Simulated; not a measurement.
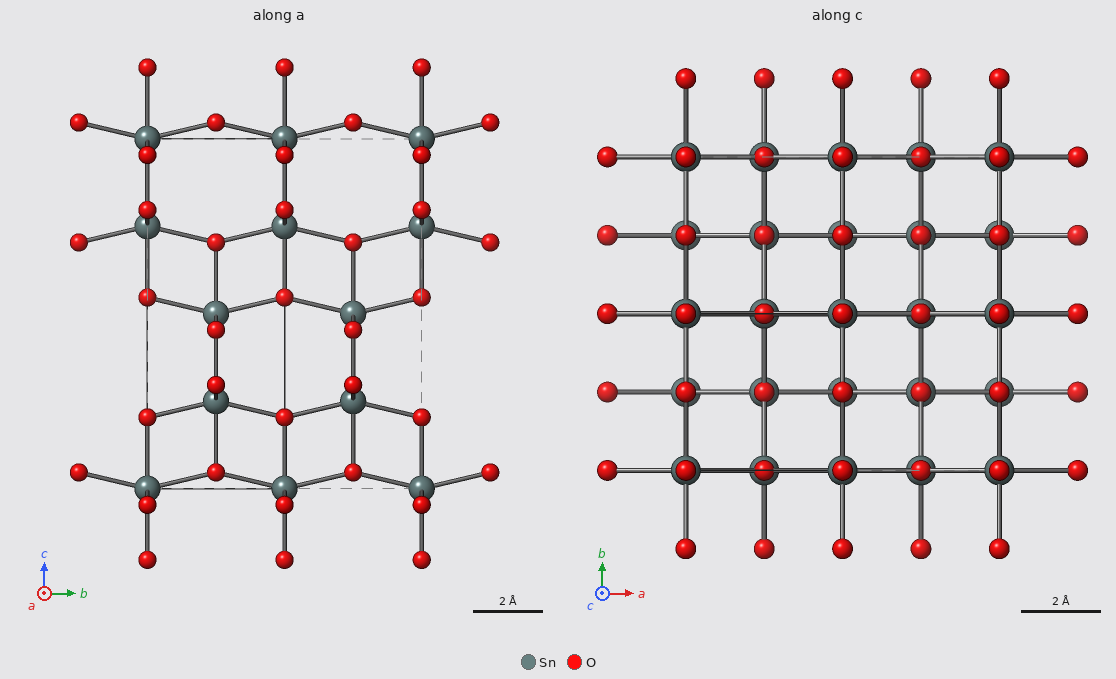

The crystal in a ball-and-stick representation, seen along the a axis and along the c axis. The drawing covers 2×2×1 cells, and the solid lines enclose one conventional unit cell. Some atoms of the next cells are drawn as well.

SnO2, space group I4_1/amd (No. 141), a = 4.00 Å, b = 4.00 Å, c = 10.20 Å, α = 90.00°, β = 90.00°, γ = 90.00°.

Run with an electronic-structure code, DFT, dielectric-dependent PBE0 (fraction 1/eps_inf of PBE), plane waves, PAW and these settings: a kinetic-energy cutoff of 420 eV, k-points about 0.37 Å⁻¹ apart, no spin polarisation.

> Classify it as metallic or gapped, with the value.

An insulator at this level, with a gap of 4.03 eV, indirect; the smallest direct gap is 4.51 eV.

> What pressure does the calculation give for this cell?

The computed pressure is -1.1 GPa (stretched: it would shrink).

Starting structure: a structure listed in the Materials Project. Earlier steps of the study, as a rule a relaxation of our own, may have changed the cell and positions, so they can lie some per cent off the listed ones. It was the input of a calculation with the program.

Time and hardware: the run behind this (6 atoms in its input) took 3.9 min on 4 threads of Arm Neoverse V1, with a peak memory of 3.2 GiB. Launch command: `dft run input.yaml --threads 4 --pin off --max-ram 5529MiB --backend cpu --events-out ev --progress --plain --runs-dir out`. The host was shared, and the program was a development build.
